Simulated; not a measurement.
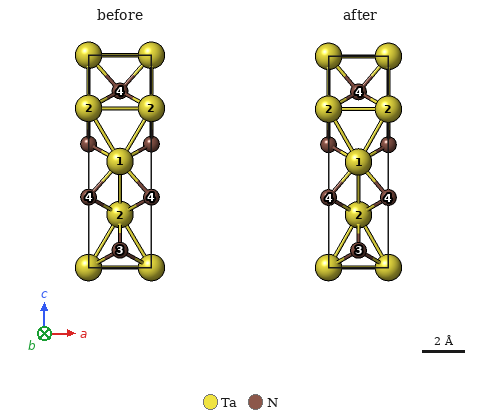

The structure of crystalline TaN (a generated structure, set up in I4_1md) (coarse preliminary run) before (left) and after (right) a relaxation, at one scale.

Style: ball-and-stick. Shown: the conventional cell (2 times the calculation's cell), along the b axis. Lengths and directions refer to the drawn axes.

Case: As → N on all its sites, cell and atoms relaxed.

Theory: DFT PBEsol, scalar-relativistic, plane waves, PAW. (plane-wave cutoff 420 eV; k-point mesh 10 × 10 × 10; occupations gaussian; smearing width 0.1 eV; no spin polarisation; cell and atoms relaxed; force threshold 0.05 eV/Å; at most 60 steps)

> Describe what moved and what it gained.

The energy falls by 0.585 eV per cell of the calculation in 4 accepted moves (5 points after the start). Largest force component: 0.014 eV/Å at the start, 0.00027 eV/Å at the end. The pressure goes from −30.20 to −0.32 GPa. At 1 point the geometry stayed and the basis and grid were re-selected for the new cell (energy shift of 7.4 meV per cell of the calculation at most each time). The atoms keep their places relative to the cell (all moves are under 0.005 Å). The volume changes by −9.8 %, with a = b 3.034 → 2.889 Å (−4.8 %), c 10.251 → 10.198 Å (−0.5 %). Near-neighbour distances that change, for instance: Ta1–Ta1 3.034 → 2.889 Å, Ta1–N3 2.304 → 2.206 Å, Ta1–N4 2.295 → 2.244 Å, Ta1–Ta2 2.978 → 2.930 Å. Bond angles that change, for instance: Ta1–N4–Ta1 82.8° → 80.2°. The space group stays I4_1md (No. 109). Cost: 40 s on 1 thread of AMD EPYC 7R43 64-Core Processor (Zen 3), on a shared host, peak memory 0.47 GiB.
